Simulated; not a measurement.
```
In Se
1.0
     4.08963    0.00000    0.00000
     0.00000    7.08344    0.00000
     0.00000    0.00000   18.40301
In Se
8 8
Direct
  0.00000 0.29098 0.17323
  0.50000 0.79098 0.17323
  0.50000 0.20902 0.67323
  0.00000 0.70902 0.67323
  0.00000 0.29098 0.32677
  0.50000 0.79098 0.32677
  0.50000 0.20902 0.82677
  0.00000 0.70902 0.82677
  0.00000 0.37562 0.60417
  0.50000 0.87562 0.60417
  0.50000 0.12438 0.10417
  0.00000 0.62438 0.10417
  0.00000 0.37562 0.89583
  0.50000 0.87562 0.89583
  0.50000 0.12438 0.39583
  0.00000 0.62438 0.39583
```

Space group Cmcm.

These are results of an electronic-structure code, DFT PBE, scalar-relativistic, plane waves, PAW, not measurements.

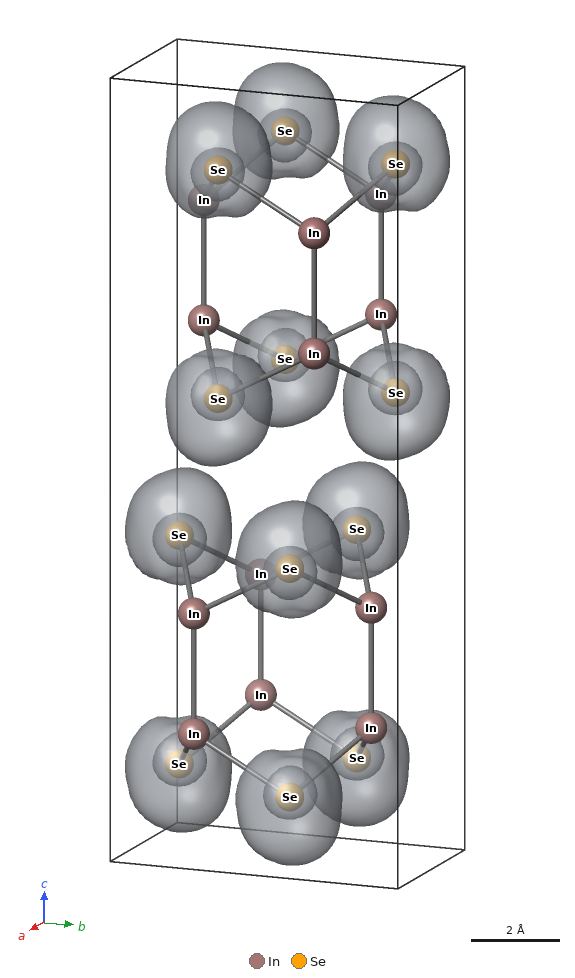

InSe. Isosurface of the ELF at 0.7 (grey), seen slightly off an axis. Core shells and regions of very low density are left out. Sticks mark near contacts.

In a PAW calculation such maps are meaningful between the atoms, not at the nuclei.

> Describe the localisation domains.

The ELF exceeds this value in eight regions wrapped around Se (the valence shell of each), counted in one cell of 16 atoms. Any copies at cell faces, edges or corners count once.

Values along some short contacts:
In–Se (2.68 Å): the ELF is about 0.50 at the midpoint. In–In (2.83 Å): the ELF reaches about 0.60 near the midpoint.

> Metal or insulator at this level of theory?

It is gapped, with a Kohn–Sham gap of 0.68 eV at the computed k-points (the band edges may lie off the mesh, which would make the gap smaller).

A run of the PBE single point behind this (8 atoms in its input) needed 83 s on 2 threads of Intel Xeon at 2.5 GHz (Skylake/Cascade Lake), with a peak memory of 1.3 GiB. Command: `dft run input.yaml --threads 2 --pin off --max-ram 5120MiB --backend cpu --events-out ev --progress --plain --runs-dir out`. The host was shared with other jobs. The program was a development build.
